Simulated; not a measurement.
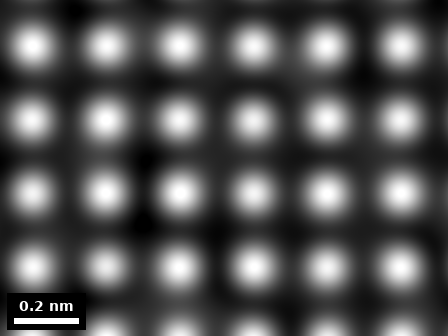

An image along [001] of one of the structures below (computed or model cells, partly hypothetical, each in its standard cell). Simulated incoherent Z contrast: every atom adds Z^1.8 spread by a probe of 1.08 Å full width; channelling and multiple scattering are left out. The probe carries 25 % of its weight in a tail 2.5 times as wide. The display is stretched by a gamma of 0.8; percentages refer to the linear signal. The speckle of an amorphous layer was added.

A. Ni
Space group Fm-3m (No. 225). a = 3.577 Å, b = 3.577 Å, c = 3.577 Å, α = 90.00°, β = 90.00°, γ = 90.00°
```csv
atom,site,symmetry,x,y,z
Ni,4a,m-3m,0.0000,0.0000,0.0000
```

B. Ni
Space group Pm-3m (No. 221). a = 2.305 Å, b = 2.305 Å, c = 2.305 Å, α = 90.00°, β = 90.00°, γ = 90.00°
```tsv
atom	site	symmetry	x	y	z
Ni	1a	m-3m	0.0000	0.0000	0.0000
```

C. Ni
Space group Pm-3n (No. 223). a = 4.396 Å, b = 4.396 Å, c = 4.396 Å, α = 90.00°, β = 90.00°, γ = 90.00°
| atom | site | symmetry | x | y | z |
| --- | --- | --- | --- | --- | --- |
| Ni | 2a | m-3. | 0.0000 | 0.0000 | 0.0000 |
| Ni | 6c | -4m.2 | 0.2500 | 0.0000 | 0.5000 |

D. Ni
Space group P6/mmm (No. 191). a = 3.888 Å, b = 3.888 Å, c = 2.336 Å, α = 90.00°, β = 90.00°, γ = 120.00°
```tsv
atom	site	symmetry	x	y	z
Ni	1a	6/mmm	0.0000	0.0000	0.0000
Ni	2d	-6m2	0.3333	0.6667	0.5000
```

> Which structure was imaged?

B, Ni. Along [001] the projected cells are A 1.79 × 1.79 Å, 90°; B 2.31 × 2.31 Å, 90°; C 4.40 × 4.40 Å, 90°; D 2.24 × 2.24 Å, 120°. The image repeats as B does.

Structure B: the geometry relaxed with DFT, r2SCAN, plane waves (500 eV) with PAW, scalar-relativistic; the starting structure was generated, so it need not be a known form of this composition.

Timing: 4 timed runs behind this needed 15 to 65 s of wall time each, on 1 to 4 threads of various Arm Neoverse and Intel Xeon processors (where recorded). Among them: r2SCAN relaxation, 65 s on one thread. Launch command of the longest: `dft run input.yaml --threads 1 --pin off --max-ram 3584MiB --backend cpu --events-out ev --progress --plain --runs-dir out`. Some hosts were shared with other jobs. The program was a development build.
